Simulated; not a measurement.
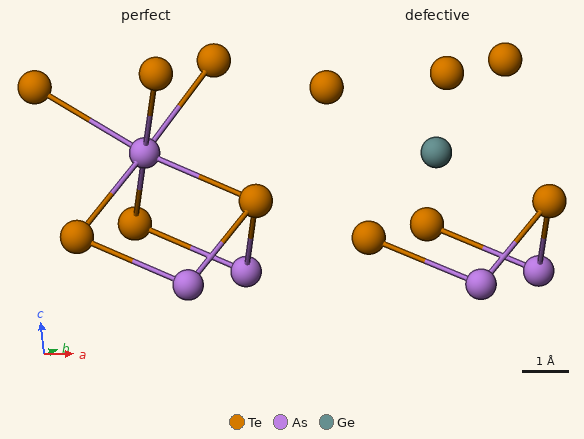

Left: perfect Te₃As₂. Right: the same region with one point defect, after relaxing the atoms in a supercell of 30 sites. A ball-and-stick model of the atoms within 3.8 Å of one point, seen from a free direction.

These are results of DFT PBEsol, scalar-relativistic, plane waves, PAW, not measurements. Settings: plane-wave cutoff 420 eV; k-point mesh 2 × 2 × 2; occupations gaussian; smearing width 0.02 eV; mesh shifted by (0.5, 0.5, 0.5); collinear spin. The cell is small and the k-mesh coarse, so the numbers are rough. The axes drawn are those of the host's conventional cell.

### Which defect is it?

An arsenic atom is replaced by germanium.

The charge state of the cell is 0.

### How does the lattice respond?

In the host the As atom has 6 Te at 2.78 to 2.94 Å; the Ge atom ends with 6 Te at 2.83 to 2.95 Å. Of the host's atoms, an arsenic atom moves furthest from its site, by 0.04 Å. Relaxing the atoms from the host's sites lowers the energy by 0.02 eV. At a tolerance of 0.02 Å the relaxed supercell has space group Cm.

Wall time of the runs with 30 atoms in the input, where recorded: PBEsol single point, 8.1 s on 4 threads of AMD EPYC 9R45 (Zen 5); PBEsol relaxation, 3.6 min on 4 threads of Intel Xeon Platinum 8488C (Sapphire Rapids). This isn't a like-for-like benchmark. The machines were shared with other jobs. The program was a development build.
